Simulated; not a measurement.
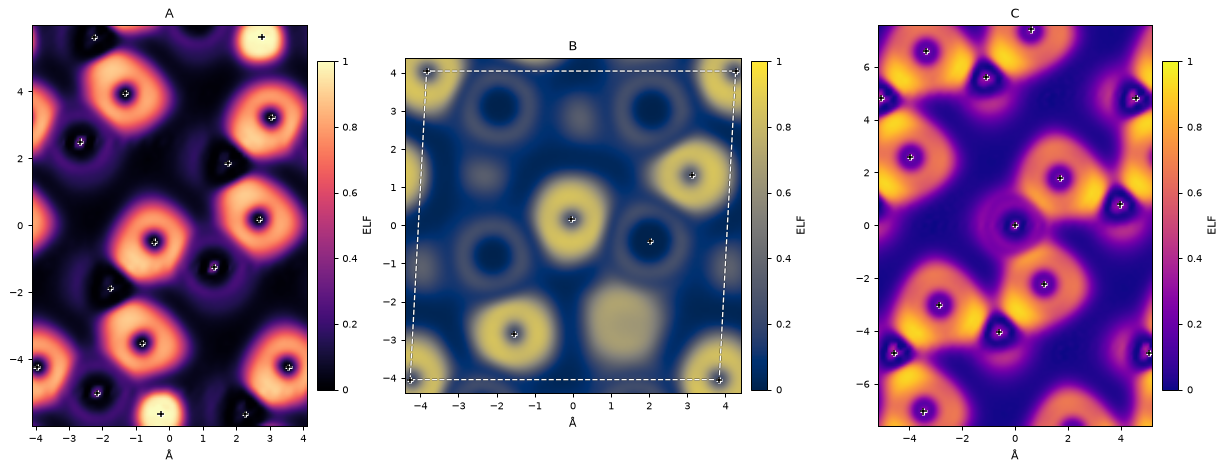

The electron localisation function of 3 systems, each on a plane through atoms (crosses mark nuclei in the plane).

The calculation used DFT PBE, scalar-relativistic, plane waves, PAW.

System 1: Al9Ga9HN18 (cell with a defect), the (11̄0) plane of the calculation cell. Spin-polarised.

```
Al Ga N H
1.0
     4.75833    2.74722   -5.14278
     0.00000   -5.49445   -5.14278
    -4.75833    2.74722   -5.14278
Al Ga N H
9 9 18 1
Direct
  0.00076 0.00254 0.00076
  0.00077 0.66800 0.33530
  0.33501 0.00223 0.66578
  0.66578 0.00223 0.33501
  0.33530 0.66800 0.00077
  0.00005 0.33309 0.66588
  0.33500 0.33301 0.33500
  0.66588 0.66729 0.66588
  0.66588 0.33309 0.00005
  0.05555 0.39222 0.05555
  0.05653 0.05700 0.38975
  0.39028 0.39029 0.72306
  0.72306 0.39029 0.39028
  0.38975 0.05700 0.05653
  0.05554 0.72276 0.72493
  0.38977 0.72378 0.38977
  0.72308 0.05749 0.72308
  0.72493 0.72276 0.05554
  0.18796 0.51856 0.18796
  0.18530 0.18511 0.51790
  0.51816 0.51884 0.85161
  0.85161 0.51884 0.51816
  0.51790 0.18511 0.18530
  0.18795 0.85517 0.85134
  0.51789 0.85253 0.51789
  0.85160 0.18538 0.85160
  0.85134 0.85517 0.18795
  0.12423 0.12589 0.12423
  0.12425 0.79148 0.45864
  0.45784 0.12507 0.79071
  0.79071 0.12507 0.45784
  0.45864 0.79148 0.12425
  0.12551 0.45493 0.78770
  0.45783 0.45795 0.45783
  0.78770 0.79273 0.78770
  0.78770 0.45493 0.12551
  0.00068 0.66795 0.00068
```

System 2: In16TeO23 (cell with a defect), the (010) plane of the calculation cell. 

```yaml
crystal:
  lattice:
    - [-5.57524, -3.21886, 4.91903]
    - [5.57524, -3.21886, 4.91903]
    - [0.00000, 6.43773, 4.91903]
  atoms:
    - { symbol: In, position: [0.64583, 0.63582, 0.64210] }
    - { symbol: In, position: [0.14499, 0.13911, 0.64634] }
    - { symbol: In, position: [0.14174, 0.66223, 0.13163] }
    - { symbol: In, position: [0.63771, 0.13545, 0.12204] }
    - { symbol: In, position: [0.86884, 0.83823, 0.85881] }
    - { symbol: In, position: [0.35423, 0.36140, 0.85545] }
    - { symbol: In, position: [0.35837, 0.86488, 0.35468] }
    - { symbol: In, position: [0.87820, 0.36504, 0.36277] }
    - { symbol: In, position: [0.30372, 0.38719, 0.34634] }
    - { symbol: In, position: [0.85671, 0.86290, 0.35823] }
    - { symbol: In, position: [0.86773, 0.36435, 0.86002] }
    - { symbol: In, position: [0.36241, 0.85041, 0.85501] }
    - { symbol: In, position: [0.14047, 0.13625, 0.13286] }
    - { symbol: In, position: [0.64220, 0.63758, 0.14385] }
    - { symbol: In, position: [0.65449, 0.11365, 0.69662] }
    - { symbol: In, position: [0.14554, 0.65027, 0.63817] }
    - { symbol: Te, position: [0.57972, 0.25008, 0.42052] }
    - { symbol: O, position: [0.10362, 0.75112, 0.39398] }
    - { symbol: O, position: [0.10503, 0.25027, 0.89550] }
    - { symbol: O, position: [0.60655, 0.74939, 0.89693] }
    - { symbol: O, position: [0.23362, 0.40335, 0.60349] }
    - { symbol: O, position: [0.76085, 0.88673, 0.60963] }
    - { symbol: O, position: [0.75339, 0.39891, 0.09755] }
    - { symbol: O, position: [0.25470, 0.90074, 0.09626] }
    - { symbol: O, position: [0.39081, 0.61387, 0.23962] }
    - { symbol: O, position: [0.90288, 0.10159, 0.24709] }
    - { symbol: O, position: [0.90428, 0.59983, 0.74575] }
    - { symbol: O, position: [0.39728, 0.09728, 0.76687] }
    - { symbol: O, position: [0.40406, 0.75031, 0.59645] }
    - { symbol: O, position: [0.90601, 0.25040, 0.61124] }
    - { symbol: O, position: [0.89703, 0.75020, 0.10351] }
    - { symbol: O, position: [0.38926, 0.25012, 0.09441] }
    - { symbol: O, position: [0.60522, 0.39831, 0.76865] }
    - { symbol: O, position: [0.10754, 0.89520, 0.75071] }
    - { symbol: O, position: [0.08944, 0.41207, 0.22015] }
    - { symbol: O, position: [0.60217, 0.89122, 0.24190] }
    - { symbol: O, position: [0.75845, 0.60926, 0.39831] }
    - { symbol: O, position: [0.23171, 0.10221, 0.39541] }
    - { symbol: O, position: [0.24994, 0.60541, 0.89298] }
    - { symbol: O, position: [0.78052, 0.08837, 0.91103] }
```

System 3: Al17GaAs18 (cell charge +1, with a compensating background) (cell with a defect), the (101̄) plane of the calculation cell. The program warned that a starting moment wasn't kept; spin-polarised, but the moments vanished.

```
Ga Al As
1.0
     6.06248   -3.50017    6.64117
     0.00000    7.00035    6.64117
    -6.06248   -3.50017    6.64117
Ga Al As
1 17 18
Cartesian
  -2.0231 -1.1669 6.6557
  2.0161 -1.1669 13.2895
  2.0190 -1.1643 6.6486
  -0.0030 -4.6646 13.2898
  -0.0001 2.3332 6.6483
  -0.0039 2.3316 13.2896
  4.0392 2.3339 13.2879
  -2.0232 -1.1664 13.2883
  -4.0425 2.3316 13.2896
  0.0017 -2.3357 9.9670
  -2.0232 1.1714 9.9667
  4.0392 -2.3343 9.9645
  -4.0480 -2.3356 9.9670
  2.0195 1.1676 9.9670
  2.0197 1.1677 16.6053
  -0.0038 4.6678 9.9641
  -0.0035 -2.3326 16.6082
  -2.0233 1.1659 16.6084
  -2.0232 -1.1667 9.1364
  -4.0453 2.3335 9.1260
  2.0187 -1.1651 9.1261
  -0.0028 2.3350 2.4850
  -0.0010 2.3334 9.1258
  -0.0033 -4.6678 9.1259
  -2.0232 -1.1662 2.4843
  4.0392 2.3339 9.1255
  2.0193 -1.1675 2.4848
  -0.0027 -2.3331 12.4463
  -2.0232 1.1666 12.4459
  -2.0232 1.1712 5.8027
  2.0187 1.1671 5.8050
  2.0192 1.1673 12.4465
  -4.0479 -2.3357 5.8024
  0.0015 -2.3357 5.8025
  -0.0032 4.6675 5.8053
  4.0392 -2.3337 5.8056
```

Question: Which map belongs to which system?

Answer: Panel A is system 1, Al9Ga9HN18: the plane holds Al, Ga, N and H. Al–N (1.90 Å): the ELF peaks at about 0.90 between the atoms: a shared but strongly polarised pair. Panel B is system 2, In16TeO23: the plane holds In and O. In–O (2.06 Å): the ELF peaks at about 0.80 in the valence shell of O, 0.6 Å from its nucleus, and is about 0.20 at the midpoint (no shared electron pair shows on this line). Panel C is system 3, Al17GaAs18: the plane holds Ga, Al and As. Al–As (2.48 Å): the ELF peaks at about 0.90 between the atoms; localised, covalent bonding.

Run times: 3 timed runs behind this (PBE relaxation; inputs of 36 to 40 atoms) needed 79 s to 4.7 min of wall time each, on 4 threads of Arm Neoverse V2 or Intel Xeon 6975P-C (Granite Rapids). Launch command of the longest: `dft run input.yaml --threads 4 --pin off --max-ram 8192MiB --backend cpu --events-out ev --progress --plain --runs-dir out`. The hosts were shared, so the times are rough. The program was a development build.
